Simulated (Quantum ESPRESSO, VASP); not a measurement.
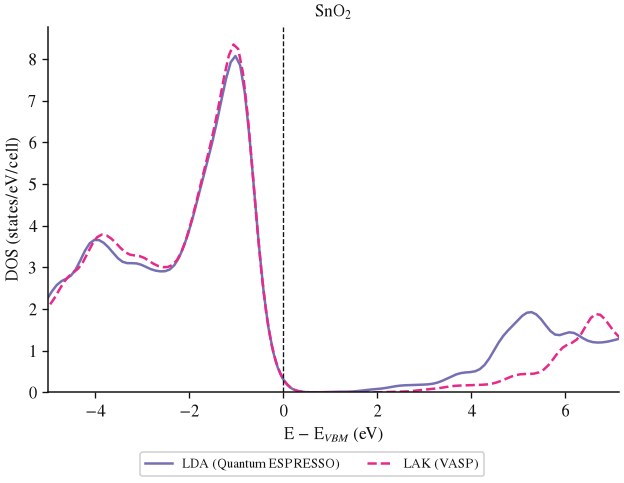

Total densities of states of rutile-type SnO2, space group P4_2/mnm, 6 atoms in the cell (a = 4.738 Å, c = 3.187 Å (tetragonal axes)), by two methods on the same cell. The DOS curves are built from the levels of the k mesh with Gaussians 0.55 eV wide, which also blur the band edges; ripples of that width can come from the mesh. Each is counted from its own valence-band top.

How do the methods compare?

LDA (Quantum ESPRESSO) gives a gap of 1.15 eV and LAK (VASP) gives a gap of 2.40 eV.

Settings. LDA (Quantum ESPRESSO): GBRV 1.5 LDA, no spin polarisation, no spin-orbit coupling, 6×6×8 k mesh, 925 eV cutoff, Fermi-Dirac smearing of 0.05 eV (Quantum ESPRESSO 7.5). LAK (VASP): VASP PAW PBE potentials, release 64 (Sn_d, O), no spin polarisation, no spin-orbit coupling, 6×6×8 k mesh, 520 eV cutoff, Fermi-Dirac smearing of 0.05 eV (VASP 6.6.1).

Gaps are the smallest over all k points computed. The two runs differ in program as well. The cell is at −0 GPa in LDA (Quantum ESPRESSO) and 8 GPa in LAK (VASP). LDA, GGA and most meta-GGA functionals understate gaps. LAK (VASP): the PAW data sets were made with another functional.

Wall times: LDA band structure in Quantum ESPRESSO, 2.9 min on 2 MPI ranks of Arm Neoverse V1. The times give a sense of scale, and aren't a controlled comparison. The hosts were shared, so the times are rough.
